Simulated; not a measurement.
Al$_{2}$Pt: geometry relaxation

System: Al$_{2}$Pt (3 atoms in the cell).
Method: DFT, PBE, plane waves, PAW, Ueff = 1 eV on Pt d, no spin polarisation.

The structure derives from an entry of the Crystallography Open Database.

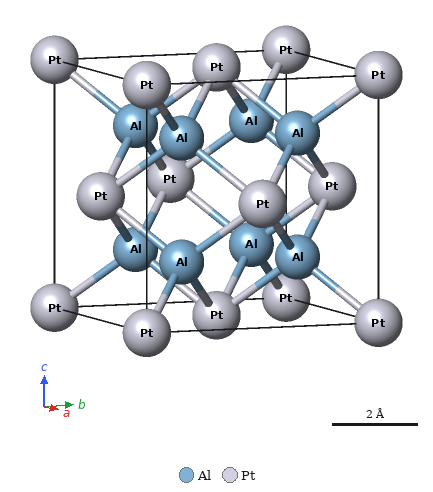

Fig. 1: The structure as given in the input (ball-and-stick view of the cell 4 times as large as that of the calculation, set on its symmetry axes, seen slightly off an axis). Near neighbours in the crystal (not all of them lie inside the picture): Al has 4 Pt at 2.56 Å; Pt has 8 Al at 2.56 Å.

The input
```yaml
crystal:
  lattice:
    - [0.0, 2.9550006156, 2.9550006156]
    - [2.9550006156, 0.0, 2.9550006156]
    - [2.9550006156, 2.9550006156, 0.0]
  atoms:
    - { symbol: Al, position: [0.25, 0.25, 0.25] }
    - { symbol: Al, position: [0.75, 0.75, 0.75] }
    - { symbol: Pt, position: [0.0, 0.0, 0.0] }
basis:
  ecutwfc: 420
  ecutrho_ratio: 6
kpoints:
  mp_grid: { grid: [12, 12, 12] }
hamiltonian:
  xc: pbe
  hubbard: { sites: [{ species: Pt, l: d, u_eff: 1.0 }], double_counting: fll }
scf:
  occupations: { method: gaussian, width: 0.1 }
output:
  forces: true
  eigenvalues: true
  stress: true
relax:
  adjacent_minimum: "off"
  f_tol: 0.005
  max_steps: 80
  cell: { stress_tol: 0.05 }
```

Machine: 2 threads of Intel Xeon @ 2.50GHz (Skylake/Cascade Lake), 16 GiB of memory available, shared host.

Launched with:
```bash
dft run input.yaml --threads 2 --pin off --max-ram 5632MiB --backend cpu --events-out ev --progress --plain --runs-dir out
```

What the program printed
```
Al: projections on atomic orbitals take those of the free atom [Ne] 3s2 3p1, of charge +0.00 (hamiltonian.pseudopotentials.projection_atoms); the dataset's partial waves leave at most 3.3e-8 of an orbital's norm unspanned inside its sphere
Pt: projections on atomic orbitals take those of the free atom [Kr 4d10 4f14] 5s2 5p6 5d9 6s1, of charge +0.00 (hamiltonian.pseudopotentials.projection_atoms); the dataset's partial waves leave at most 9.1e-5 of an orbital's norm unspanned inside its sphere
Engine: dft, x86_64-unknown-linux-gnu
Pseudopotentials: kind: paw
Pseudopotential: Al, paw, valence charge 3, recommended cutoff 420 eV (normal), Al.paw
Pseudopotential: Pt, paw, valence charge 18, recommended cutoff 420 eV (normal), Pt.paw
Functional definition: PBE
  parameter kappa = 0.804
  parameter beta = 0.06672455060314922
  exchange = pbe_x(kappa = kappa, mu = beta*pi^2/3)
  correlation = pbe_c(beta = beta)
Crystal: 3 atoms, lattice volume = 51.606 Å³
Basis set: ecut = 420 eV, 965 PW (Γ), exchange–correlation on 72×72×72 points (8 copies of the dense FFT grid, shifted against one another)
Bands: 16, of which v1, the nominal top of the filled ones, is band 12 counted from 1 (11 counted from 0)
Symmetry: 48 space group operations
Space group: Fm-3m (ITA 225), of the structure as read, at distance tolerance 3.7e-5 Å
k-points: 72 of 1728
Non-local potential: Al, projectors of the file, l = 0: 2, l = 1: 2, l = 2: 1
Non-local potential: Pt, projectors of the file, l = 0: 3, l = 1: 2, l = 2: 2, l = 3: 1
PAW form: soft (Blöchl's): semilocal exchange-correlation on the pseudo side does not see the compensation charge
PAW one-centre angular grid: Al, 110 points (default); XC on 64 Gauss nodes
PAW one-centre angular grid: Pt, 590 points (default); XC on 64 Gauss nodes
Initial density: superposition of atomic densities (chi_scale 0.1, normalization cell, long waves kept (reshape's long-wave potential 0.00 eV rms))
Initial wavefunctions: pseudopotential atomic-orbital guess
Functional: x = pbe(κ = 0.804, μ = 0.2195149727645171), c = pbe(β = 0.06672455060314922)
SCF iter   1: F=—  HF=-13601.158210 eV  |F-HF|=—  |Δ(HF+E_count)|=         —  Δρ=8.46e-2  dr2=4.35e0  ethr=3.10e-3  ⟨swp⟩=5.3  Hψ=5768  notcnv=0
preconditioner: auto → Kerker (q_TF=auto, 2.401 Å⁻¹)  [metal: Δε(μ)=0.057 eV  Ē_g=8.039 eV  σ=0.100 eV  W_gap=0.31  n_scr=14 (ndim 8)  ℏωp=20.7 eV  f_vac=0.000  D(μ)=1.32/eV (n_scr^D=14)]
SCF iter   2: F=—  HF=-13600.242026 eV  |F-HF|=—  |Δ(HF+E_count)|=   9.16e-1  Δρ=2.37e-2  dr2=1.73e-1  ethr=3.10e-3  ⟨swp⟩=2.0  Hψ=2781  notcnv=0  defer=27
SCF iter   3: F=—  HF=-13600.249921 eV  |F-HF|=—  |Δ(HF+E_count)|=   7.89e-3  Δρ=1.32e-2  dr2=6.87e-2  ethr=7.21e-4  ⟨swp⟩=1.0  Hψ=1558  notcnv=0  defer=27
SCF iter   4: F=—  HF=-13600.246907 eV  |F-HF|=—  |Δ(HF+E_count)|=   3.01e-3  Δρ=3.33e-3  dr2=5.71e-3  ethr=2.86e-4  ⟨swp⟩=1.2  Hψ=1138  notcnv=0  defer=27
SCF iter   5: F=—  HF=-13600.246706 eV  |F-HF|=—  |Δ(HF+E_count)|=   2.00e-4  Δρ=5.04e-4  dr2=2.29e-4  ethr=2.38e-5  ⟨swp⟩=1.6  Hψ=1457  notcnv=0  defer=27
SCF iter   6: F=—  HF=-13600.246830 eV  |F-HF|=—  |Δ(HF+E_count)|=   1.23e-4  Δρ=1.76e-4  dr2=3.28e-5  ethr=9.53e-7  ⟨swp⟩=2.1  Hψ=1590  notcnv=0  defer=27
SCF iter   7: F=—  HF=-13600.246846 eV  |F-HF|=—  |Δ(HF+E_count)|=   1.67e-5  Δρ=2.14e-5  dr2=2.96e-7  ethr=1.37e-7  ⟨swp⟩=2.1  Hψ=1674  notcnv=0  defer=27
SCF iter   8: F=-13600.246846 eV  HF=-13600.246846 eV  |F-HF|=1.61e-9  |Δ(HF+E_count)|=   4.06e-9  Δρ=4.34e-6  dr2=6.25e-9  ethr=4.17e-10  ⟨swp⟩=6.8  Hψ=5336  notcnv=0
SCF 1 converged in 8 iterations: F = -13600.246846 eV  dr2 = 6.25e-9
  greatest PAW one-centre occupation: 1.000 electrons in one spin orbital (limit 2), on the Pt atom at site 2 (counted from 0), in its partial waves of l = 0
relax step   1: F+E_penalty+E_count = -13600.24684644 eV  Δ(F+E_penalty+E_count) = +0.000e0 eV  max|allowed force component| = 1.542e-17 eV/Å  Δτ_max = 0.0000 Å  P = +2.385 GPa  Ω = 51.606 Å³  (8 SCF iters, dr2 threshold 1.00e-7 eV, accepted)
Crystal: 3 atoms, lattice volume = 52.795 Å³
Basis set: ecut = 420 eV, 1037 PW (Γ), exchange–correlation on 72×72×72 points (8 copies of the dense FFT grid, shifted against one another)
Initial density: handed on by an earlier stage of this run
Initial wavefunctions: those handed on with the density
iter 1 solved again at ethr=1.39e-5 eV; its pass at ethr=3.10e-3 eV (dr2=3.34e-3 eV) is discarded
SCF iter   1: F=—  HF=-13600.253534 eV  |F-HF|=—  |Δ(HF+E_count)|=         —  Δρ=2.20e-3  dr2=3.74e-3  ethr=1.39e-5  ⟨swp⟩=1.8  Hψ=6770  notcnv=0
preconditioner: auto → Kerker (q_TF=auto, 2.392 Å⁻¹)  [metal: Δε(μ)=0.007 eV  Ē_g=8.317 eV  σ=0.100 eV  W_gap=0.04  n_scr=14 (ndim 8)  ℏωp=20.4 eV  f_vac=0.002  D(μ)=1.22/eV (n_scr^D=8)]
SCF iter   2: F=—  HF=-13600.252634 eV  |F-HF|=—  |Δ(HF+E_count)|=   9.00e-4  Δρ=8.52e-4  dr2=2.38e-4  ethr=1.39e-5  ⟨swp⟩=2.4  Hψ=1647  notcnv=0
SCF iter   3: F=—  HF=-13600.252618 eV  |F-HF|=—  |Δ(HF+E_count)|=   1.63e-5  Δρ=3.92e-4  dr2=4.95e-5  ethr=9.90e-7  ⟨swp⟩=1.7  Hψ=1396  notcnv=0
SCF iter   4: F=—  HF=-13600.252626 eV  |F-HF|=—  |Δ(HF+E_count)|=   8.62e-6  Δρ=7.11e-5  dr2=4.84e-6  ethr=2.06e-7  ⟨swp⟩=2.0  Hψ=1969  notcnv=0
SCF iter   5: F=—  HF=-13600.252629 eV  |F-HF|=—  |Δ(HF+E_count)|=   2.72e-6  Δρ=1.95e-5  dr2=3.52e-7  ethr=2.02e-8  ⟨swp⟩=2.0  Hψ=1614  notcnv=0
SCF iter   6: F=-13600.252629 eV  HF=-13600.252629 eV  |F-HF|=7.55e-9  |Δ(HF+E_count)|=   2.17e-7  Δρ=6.00e-6  dr2=2.31e-8  ethr=1.25e-9  ⟨swp⟩=5.0  Hψ=4710  notcnv=0
SCF 2 converged in 6 iterations: F = -13600.252629 eV  dr2 = 2.31e-8
relax step   2: F+E_penalty+E_count = -13600.25262941 eV  Δ(F+E_penalty+E_count) = -5.783e-3 eV  max|allowed force component| = 1.141e-16 eV/Å  Δτ_max = 0.0000 Å  P = -0.648 GPa  Ω = 52.795 Å³  energy of the carried Pulay correction = -4.303e-4 eV  (6 SCF iters, dr2 threshold 3.00e-7 eV, accepted)
Crystal: 3 atoms, lattice volume = 52.537 Å³
iter 1 solved again at ethr=6.05e-7 eV; its pass at ethr=3.10e-3 eV (dr2=1.45e-4 eV) is discarded
SCF iter   1: F=—  HF=-13600.253305 eV  |F-HF|=—  |Δ(HF+E_count)|=         —  Δρ=4.80e-4  dr2=1.76e-4  ethr=6.05e-7  ⟨swp⟩=2.0  Hψ=6505  notcnv=0
preconditioner: auto → Kerker (q_TF=auto, 2.394 Å⁻¹)  [metal: Δε(μ)=0.058 eV  Ē_g=8.325 eV  σ=0.100 eV  W_gap=0.30  n_scr=14 (ndim 8)  ℏωp=20.5 eV  f_vac=0.000  D(μ)=1.20/eV (n_scr^D=8)]
SCF iter   2: F=—  HF=-13600.253263 eV  |F-HF|=—  |Δ(HF+E_count)|=   4.22e-5  Δρ=1.84e-4  dr2=1.05e-5  ethr=6.05e-7  ⟨swp⟩=2.3  Hψ=1658  notcnv=0
SCF iter   3: F=—  HF=-13600.253262 eV  |F-HF|=—  |Δ(HF+E_count)|=   1.03e-6  Δρ=8.54e-5  dr2=2.28e-6  ethr=4.38e-8  ⟨swp⟩=1.6  Hψ=1407  notcnv=0
SCF iter   4: F=-13600.253263 eV  HF=-13600.253262 eV  |F-HF|=8.90e-8  |Δ(HF+E_count)|=   3.13e-7  Δρ=1.49e-5  dr2=2.13e-7  ethr=1.25e-9  ⟨swp⟩=3.0  Hψ=4763  notcnv=0
SCF 3 converged in 4 iterations: F = -13600.253263 eV  dr2 = 2.13e-7
relax step   3: F+E_penalty+E_count = -13600.25326258 eV  Δ(F+E_penalty+E_count) = -6.332e-4 eV  max|allowed force component| = 4.780e-17 eV/Å  Δτ_max = 0.0000 Å  P = -0.019 GPa  Ω = 52.537 Å³  energy of the carried Pulay correction = -3.376e-4 eV  (4 SCF iters, dr2 threshold 3.00e-7 eV, accepted)
Initial wavefunctions: pseudopotential atomic-orbital guess (no wavefunctions were taken with the density)
iter 1 solved again at ethr=2.77e-8 eV; its pass at ethr=3.10e-3 eV (dr2=6.65e-6 eV) is discarded
SCF iter   1: F=—  HF=-13600.253556 eV  |F-HF|=—  |Δ(HF+E_count)|=         —  Δρ=9.88e-5  dr2=3.77e-7  ethr=2.77e-8  ⟨swp⟩=4.1  Hψ=9509  notcnv=0
preconditioner: auto → Kerker (q_TF=auto, 2.394 Å⁻¹)  [metal: Δε(μ)=0.058 eV  Ē_g=8.330 eV  σ=0.100 eV  W_gap=0.30  n_scr=14 (ndim 8)  ℏωp=20.5 eV  f_vac=0.000  D(μ)=1.21/eV (n_scr^D=8)]
SCF iter   2: F=—  HF=-13600.253599 eV  |F-HF|=—  |Δ(HF+E_count)|=   4.38e-5  Δρ=5.06e-5  dr2=1.70e-7  ethr=1.57e-9  ⟨swp⟩=1.0  Hψ=1155  notcnv=0
SCF iter   3: F=—  HF=-13600.253614 eV  |F-HF|=—  |Δ(HF+E_count)|=   1.45e-5  Δρ=6.96e-6  dr2=2.36e-8  ethr=7.10e-10  ⟨swp⟩=2.4  Hψ=1785  notcnv=0
SCF iter   4: F=—  HF=-13600.253614 eV  |F-HF|=—  |Δ(HF+E_count)|=   1.37e-7  Δρ=3.12e-6  dr2=4.65e-9  ethr=9.83e-11  ⟨swp⟩=2.2  Hψ=1674  notcnv=0
SCF iter   5: F=—  HF=-13600.253614 eV  |F-HF|=—  |Δ(HF+E_count)|=   3.39e-8  Δρ=3.79e-7  dr2=5.11e-11  ethr=1.94e-11  ⟨swp⟩=2.0  Hψ=1714  notcnv=0
SCF iter   6: F=-13600.253614 eV  HF=-13600.253614 eV  |F-HF|=7.28e-12  |Δ(HF+E_count)|=  3.64e-11  Δρ=9.03e-8  dr2=4.83e-12  ethr=1.00e-12  ⟨swp⟩=5.2  Hψ=4592  notcnv=0
SCF 4 converged in 6 iterations: F = -13600.253614 eV  dr2 = 4.83e-12
relax step   4: F+E_penalty+E_count = -13600.25361420 eV  Δ(F+E_penalty+E_count) = -3.516e-4 eV  max|allowed force component| = 5.243e-17 eV/Å  Δτ_max = 0.0000 Å  P = -0.015 GPa  Ω = 52.537 Å³  stress off target by 1.54e-2 GPa  SCF on the basis re-selected at this cell (its energy is not comparable with the rows above)  (6 SCF iters)
```

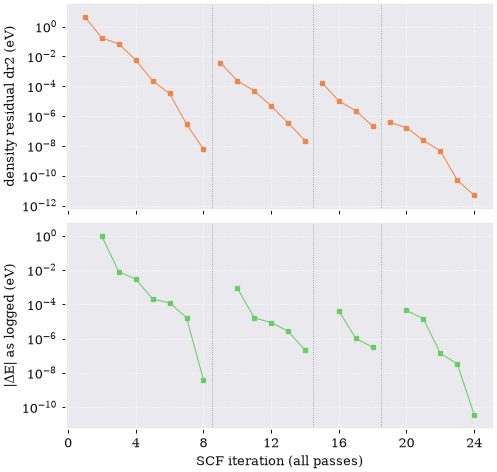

Fig. 2: Convergence of the self-consistent field: density residual dr2 and size of the energy change against the SCF iteration. The dotted lines part the SCF passes of the relaxation: geometry steps, rejected trials and re-solves on a re-selected basis. The passes take 8, 6, 4 and 6 iterations.

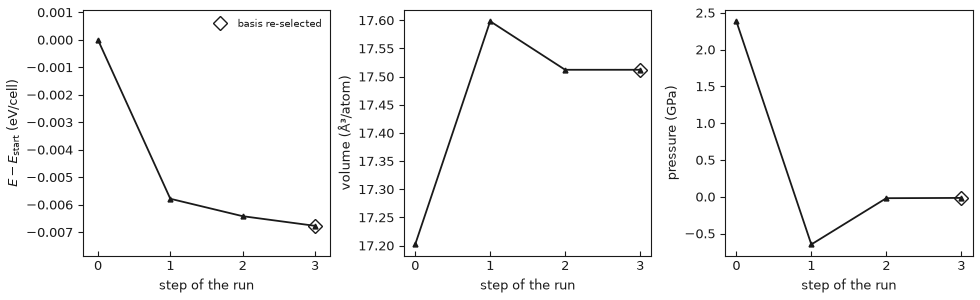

Fig. 3: Progress of the relaxation, step by step (the first geometry is step 0 here and step 1 in the log).

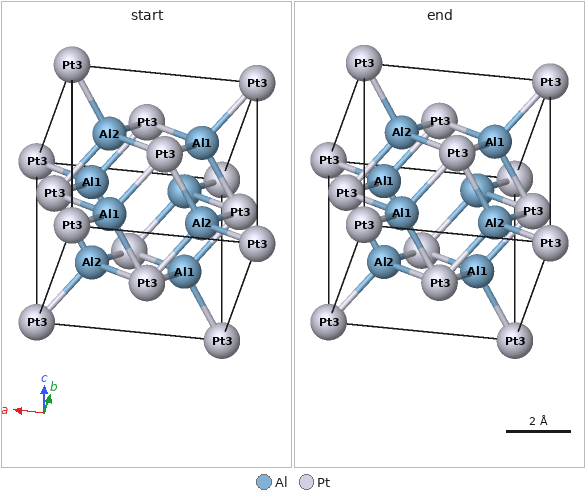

Fig. 4: Before (left) and after (right) the relaxation, at one scale (ball-and-stick view of the cell 4 times as large as that of the calculation, set on its symmetry axes, seen at an oblique angle). The atoms keep their places relative to the cell (all moves are under 0.005 Å). The volume changes by +1.8 %, with a = b = c 5.910 → 5.945 Å (+0.6 %). Among the contacts that change: Al1–Pt3 2.559 → 2.574 Å. The space group stays Fm-3m (No. 225). The energy falls by 6.4 meV per cell of the calculation in 2 geometry steps. All forces vanish by symmetry, so only the cell relaxes. The pressure goes from 2.38 to −0.02 GPa. A last SCF at the same geometry on a re-selected plane-wave basis shifts the energy by −0.4 meV per cell of the calculation. (Atoms are counted from 1 in the order of the input.)

```
basis re-selected at this cell: Δ(F+E_penalty+E_count) = -3.516e-4 eV, ΔP = +0.004 GPa vs the last step (what re-selecting the basis moved, of the pressure what is left beyond the Pulay correction that the steps carried, after the strain that the cell walked since its last selection, with what the two solves' SCF thresholds leave and, on support functions, any second-order correction that the steps lacked; it is no measure of the basis error at this ecutwfc). This SCF's stress stands 1.54e-2 GPa from its target on what of the cell is left free (relax.cell.stress_tol is 5.00e-2 GPa) and its largest allowed force component is 5.24e-17 eV/Å (relax.f_tol is 5.00e-3 eV/Å): within both
SCF converged after 6 iterations
Free energy (F): -13600.253614 eV
Harris-Foulkes:  -13600.253614 eV  (|F-HF|=7.28e-12)
Internal energy: -13600.247589 eV  (E = F + TS)
E sigma→0 (E₀):  -13600.250601 eV
Entropy (-TS):   -0.006026 eV (-2.009 meV/atom)
Fermi energy:    11.128716 eV
--- Per-component energies (eV) ---
  E_band       = -317.055385
  E_kinetic    = 686.738042
  E_local      = -2723.892205  (includes V_loc(G=0)·N_el)
  E_nonlocal   = 217.727669
  E_hartree    = 1083.150003
  E_xc         = -343.155519
  E_vxc        = -363.288920  (∫ρ·V_xc dr)
  E_hubbard    = 0.410790  (on-site DFT+U / exact-exchange correction)
  E_vhub       = -3.722057  (the Hubbard potential's part of the band-sum identity)
  E_paw        = -10388.811747  (= ΣΔE_a)
  E_vpaw       = -296.918034  (= ΣTr[D̂ρ^β])
  E_aug_tail   = 0.000075  (compensation charges beyond the density's cutoff)
  E_ewald      = -2132.414697
  E_smearing   = -0.006026  (= −TS)
  E_closure    = 0.000000  (closes the sum)
  Σ components = -13600.253614   (vs F -13600.253614, Δ=0.00e0)
--- Forces (eV/Å), atoms counted from 1 ---
  atom   1  Al    -0.00000000     0.00000000     0.00000000
  atom   2  Al     0.00000000    -0.00000000    -0.00000000
  atom   3  Pt     0.00000000    -0.00000000    -0.00000000
  max |Σ_I F_I| component: 3.70e-17 eV/Å
--- Stress (GPa, compression-positive) ---
       -0.015425       0.000000       0.000000
        0.000000      -0.015425       0.000000
        0.000000       0.000000      -0.015425
  P = ⅓ Tr σ = -0.0154 GPa (-0.154 kbar)
--- Band table (eV; the first three rows and the last of 72) ---
  k-point 0: bands = ["-87.4835", "-41.7281", "-41.7281", "-41.7281", "1.0333", "5.9495", "5.9495", "5.9495", "7.1834", "7.1834", "13.9337", "14.9435", "14.9435", "14.9435", "16.4035", "16.4035"]
  k-point 1: bands = ["-87.4835", "-41.7282", "-41.7281", "-41.7281", "1.1277", "5.8941", "5.9809", "5.9809", "7.1735", "7.1735", "13.5453", "14.2143", "14.6446", "14.6446", "16.7386", "16.7386"]
  k-point 2: bands = ["-87.4835", "-41.7287", "-41.7282", "-41.7282", "1.4064", "5.7482", "6.0624", "6.0624", "7.1590", "7.1590", "11.8581", "14.0431", "14.0431", "14.4458", "16.7969", "16.8214"]
  k-point 71: bands = ["-87.4835", "-41.7297", "-41.7297", "-41.7290", "5.0495", "5.0495", "5.8044", "5.9400", "7.1647", "7.6506", "8.2796", "8.2796", "10.1399", "16.2217", "16.2217", "17.2760"]
Occupation matrices written to [file]
--- Relaxed structure (3 steps of the walk, 3 accepted, 1 SCFs on fresh bases) ---
  F+E_penalty+E_count = -13600.25361420 eV   max|allowed force component| = 5.243e-17 eV/Å   (the final SCF, on the basis selected at the relaxed cell)
  cell:  # Å, volume = 52.5366 Å³
    - [4.776911280839616e-34, 2.972651722843547, 2.972651722843547]
    - [2.972651722843547, -2.547686016447795e-35, 2.972651722843547]
    - [2.972651722843547, 2.972651722843547, -1.9744566627470413e-34]
  atoms:
    - { symbol: Al, position: [0.25, 0.25, 0.25] }
    - { symbol: Al, position: [0.7500000000000001, 0.7500000000000001, 0.7500000000000001] }
    - { symbol: Pt, position: [4.695788449513573e-35, -7.920607023275907e-35, -1.176775900600992e-35] }
```

Trajectory as extended XYZ (Å, eV, eV/Å), 4 frames, from step=1 to step=4
```
3
Lattice="0.0000 2.9550 2.9550 2.9550 0.0000 2.9550 2.9550 2.9550 0.0000" Properties=species:S:1:pos:R:3:forces:R:3 step=1 energy=-13600.24685 pressure_GPa=2.38
Al    1.4775    1.4775    1.4775    0.0000   0.0000   0.0000
Al    4.4325    4.4325    4.4325    0.0000   0.0000   0.0000
Pt    0.0000    0.0000    0.0000    0.0000   0.0000   0.0000
3
Lattice="0.0000 2.9775 2.9775 2.9775 0.0000 2.9775 2.9775 2.9775 0.0000" Properties=species:S:1:pos:R:3:forces:R:3 step=2 energy=-13600.25263 pressure_GPa=-0.65
Al    1.4888    1.4888    1.4888    0.0000   0.0000   0.0000
Al    4.4663    4.4663    4.4663    0.0000   0.0000   0.0000
Pt    0.0000    0.0000    0.0000    0.0000   0.0000   0.0000
3
Lattice="0.0000 2.9727 2.9727 2.9727 0.0000 2.9727 2.9727 2.9727 0.0000" Properties=species:S:1:pos:R:3:forces:R:3 step=3 energy=-13600.25326 pressure_GPa=-0.02
Al    1.4863    1.4863    1.4863    0.0000   0.0000   0.0000
Al    4.4590    4.4590    4.4590    0.0000   0.0000   0.0000
Pt    0.0000    0.0000    0.0000    0.0000   0.0000   0.0000
3
Lattice="0.0000 2.9727 2.9727 2.9727 0.0000 2.9727 2.9727 2.9727 0.0000" Properties=species:S:1:pos:R:3:forces:R:3 step=4 energy=-13600.25361 pressure_GPa=-0.02
Al    1.4863    1.4863    1.4863    0.0000   0.0000   0.0000
Al    4.4590    4.4590    4.4590    0.0000   0.0000   0.0000
Pt    0.0000    0.0000    0.0000    0.0000   0.0000   0.0000
```

Key numbers

```tsv
quantity	value
outcome	converged
space group (tolerance 0.01 Å)	Fm-3m (225)
electrons treated	24
free energy	−13600.2536 eV
Fermi energy	11.129 eV
gap on the k-point mesh	none (metallic)
pressure	−0.02 GPa
final volume	52.54 Å³
largest force (length of the vector) at the end	under 0.001 eV/Å
final cell	a = 4.204 Å, b = 4.204 Å, c = 4.204 Å, α = 60.00°, β = 60.00°, γ = 60.00°
wall time	10 s (CPU time 19 s)
peak memory	0.51 GiB
```

Notes

Settings chosen away from the usual ones: hamiltonian.hubbard set to {"sites": [{"species": "Pt", "l": "d", "u_eff": 1.0}], "double_counting": "fll"}; basis.ecutrho_ratio set to 6. Spin–orbit coupling is left out, which matters for Pt.
